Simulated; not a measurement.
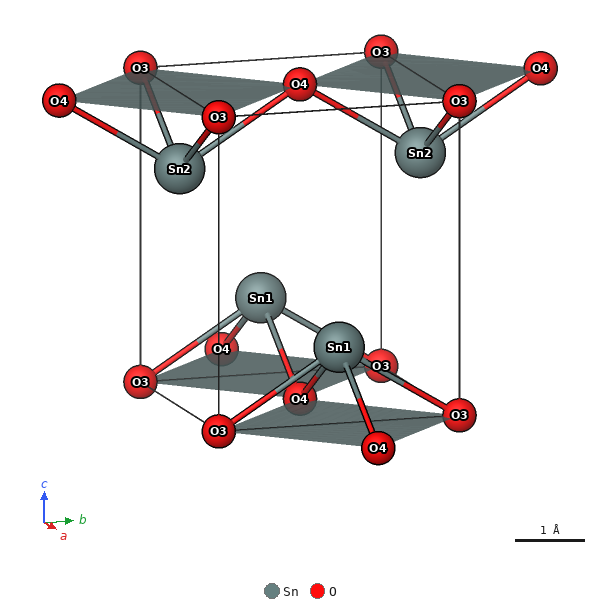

**Figure 1.** The structure as given in the input (polyhedral view of the cell of the calculation, seen slightly off an axis; polyhedra are completed across the faces of the cell; atoms are numbered from 1 in the order of the input).

## Mending a single-point calculation on SnO

System: SnO (P4/nmm, 4 atoms in the cell).
Method of run 1: DFT, PBEsol, plane waves, PAW.

The structure derives from an entry of the Crystallography Open Database. Text and figures count atoms from 1; the logs count them from 0 in places.

## Input, run 1
```yaml
crystal:
  lattice:
    - [3.691215588, 0.0, 0.0]
    - [0.0, 3.691215588, 0.0]
    - [0.0, 0.0, 4.6818874038]
  atoms:
    - { symbol: Xx, position: [0.0, 0.5, 0.2423986461] }
    - { symbol: Sn, position: [0.5, 0.0, 0.7576013539] }
    - { symbol: O, position: [0.0, 0.0, 0.0] }
    - { symbol: O, position: [0.5, 0.5, 0.0] }
basis:
  ecutwfc: 420
kpoints:
  mp_grid: { grid: [12, 12, 10] }
hamiltonian:
  xc: pbesol
scf:
  occupations: { method: gaussian, width: 0.15 }
  max_iter: 50
output:
  forces: true
  eigenvalues: true
  stress: true
```

Command:
```bash
dft run input.yaml --threads 2 --pin off --max-ram 5120MiB --backend cpu --events-out ev --progress --plain --runs-dir out
```

Hardware: 2 threads of Intel Xeon (Granite Rapids), 192 GiB of memory available, shared host.

## Output (run 1)
```
Error: YAML parse error: error: line 7 column 17: `Xx` is not an element symbol (H … Og, case-exact)
 --> <input>:7:17
  |
5 |     - [0.0, 0.0, 4.6818874038]
6 |   atoms:
7 |     - { symbol: Xx, position: [0.0, 0.5, 0.2423986461] }
  |                 ^ `Xx` is not an element symbol (H … Og, case-exact)
8 |     - { symbol: Sn, position: [0.5, 0.0, 0.7576013539] }
9 |     - { symbol: O, position: [0.0, 0.0, 0.0] }
  |
```

### What went wrong, and how is the input to be mended?

A setting was made wrong on purpose: an unknown element (`crystal.atoms[0].symbol`). The program refused the input: “YAML parse error: error: line 7 column 17: `Xx` is not an element symbol (H … Og, case-exact) --> <input>:7:17 | 5 | - [0.0, 0.0, 4.6818874038] 6 | atoms: 7 | - { symbol: Xx, position: [0.0, 0.5, 0.2423986461] } | ^ `Xx` is not an element symbol (H … Og, case-exact) 8 | - { symbol: Sn, position: [0.5, 0.0, …”

A run of the same system that converges differs from this input as follows (lines with − go, lines with + come):
```diff
-    - { symbol: Xx, position: [0.0, 0.5, 0.2423986461] }
+    - { symbol: Sn, position: [0.0, 0.5, 0.2423986461] }
-  max_iter: 50
```

## Output, shortened to warnings, some set-up lines, iterations and results (run 2)
```
Basis set: ecut = 420 eV, 1231 PW (Γ), exchange–correlation on 50×50×64 points (8 copies of the dense FFT grid, shifted against one another)
Symmetry: 16 space group operations
k-points: 168 of 1440
Initial density: superposition of atomic densities (neutral atoms: chi_scale 0, normalization atom), corrected by the library's trained network
[...]
SCF iter   1: F=—  HF=-13021.309886 eV  |F-HF|=—  |Δ(HF+E_count)|=         —  Δρ=1.43e-2  dr2=1.04e-1  ethr=1.77e-3  ⟨swp⟩=5.5  Hψ=17530  notcnv=0
SCF iter   2: F=—  HF=-13021.284108 eV  |F-HF|=—  |Δ(HF+E_count)|=   2.58e-2  Δρ=2.38e-3  dr2=2.35e-3  ethr=2.61e-4  ⟨swp⟩=2.0  Hψ=6943  notcnv=0
SCF iter   3: F=—  HF=-13021.283901 eV  |F-HF|=—  |Δ(HF+E_count)|=   2.07e-4  Δρ=1.28e-3  dr2=9.23e-4  ethr=5.87e-6  ⟨swp⟩=2.5  Hψ=7438  notcnv=0
SCF iter   4: F=—  HF=-13021.283898 eV  |F-HF|=—  |Δ(HF+E_count)|=   3.60e-6  Δρ=6.72e-4  dr2=3.00e-4  ethr=2.31e-6  ⟨swp⟩=1.0  Hψ=4032  notcnv=0
SCF iter   5: F=—  HF=-13021.283868 eV  |F-HF|=—  |Δ(HF+E_count)|=   2.96e-5  Δρ=1.64e-4  dr2=2.73e-5  ethr=7.49e-7  ⟨swp⟩=2.5  Hψ=7805  notcnv=0
SCF iter   6: F=—  HF=-13021.283830 eV  |F-HF|=—  |Δ(HF+E_count)|=   3.75e-5  Δρ=3.34e-5  dr2=1.12e-6  ethr=6.83e-8  ⟨swp⟩=2.4  Hψ=6318  notcnv=0
SCF iter   7: F=-13021.283831 eV  HF=-13021.283831 eV  |F-HF|=4.58e-9  |Δ(HF+E_count)|=   4.55e-7  Δρ=6.19e-6  dr2=4.06e-8  ethr=2.50e-10  ⟨swp⟩=4.1  Hψ=18786  notcnv=0
SCF 1 converged in 7 iterations: F = -13021.283831 eV  dr2 = 4.06e-8
SCF converged after 7 iterations
Free energy (F): -13021.283831 eV
Harris-Foulkes:  -13021.283831 eV  (|F-HF|=4.58e-9)
Internal energy: -13021.279428 eV  (E = F + TS)
E sigma→0 (E₀):  -13021.281629 eV
Entropy (-TS):   -0.004403 eV (-1.101 meV/atom)
Fermi energy:    11.549521 eV
--- Per-component energies (eV) ---
  E_band       = -140.631468
  E_kinetic    = 729.774000
  E_local      = -2482.527360  (includes V_loc(G=0)·N_el)
  E_nonlocal   = 37.183703
  E_hartree    = 1371.053817
  E_xc         = -905.850647
  E_vxc        = -383.090432  (∫ρ·V_xc dr)
  E_paw        = -8437.329006  (= ΣΔE_a)
  E_vpaw       = -784.076400  (= ΣTr[D̂ρ^β])
  E_aug_tail   = 0.004894  (compensation charges beyond the density's cutoff)
  E_ewald      = -3334.229086
  E_core_change = 0.640255  (= ΣΔE_core)
  E_smearing   = -0.004403  (= −TS)
  E_closure    = -0.000000  (closes the sum)
  Σ components = -13021.283831   (vs F -13021.283831, Δ=0.00e0)
--- Forces (eV/Å), atoms counted from 1 ---
  atom   1  Sn     0.00000000     0.00000000     1.12813014
  atom   2  Sn     0.00000000     0.00000000    -1.12813014
  atom   3  O      0.00000000     0.00000000     0.00000000
  atom   4  O      0.00000000     0.00000000     0.00000000
  max |Σ_I F_I| component: 2.78e-16 eV/Å
--- Stress (GPa, compression-positive) ---
        9.994447       0.000000       0.000000
        0.000000       9.994447       0.000000
        0.000000       0.000000       6.853769
  P = ⅓ Tr σ = 8.9476 GPa (89.476 kbar)
```

## The two runs side by side

| quantity | run 1 | run 2 |
| --- | --- | --- |
| outcome | refused | converged |
| free energy per atom (eV) | – | −3255.3210 |
| gap on the mesh (eV) | – | 0.00 |
| pressure (GPa) | – | 8.95 |
| volume per atom (Å³) | – | 15.95 |
| largest force (eV/Å) | – | 1.128 |
| SCF iterations | – | 7 |
| irreducible k-points | – | 168 |
| plane waves at Γ | – | 1231 |

Notes on run 2: The cell is under a pressure of 8.9 GPa at this level, so it is not at its equilibrium volume.
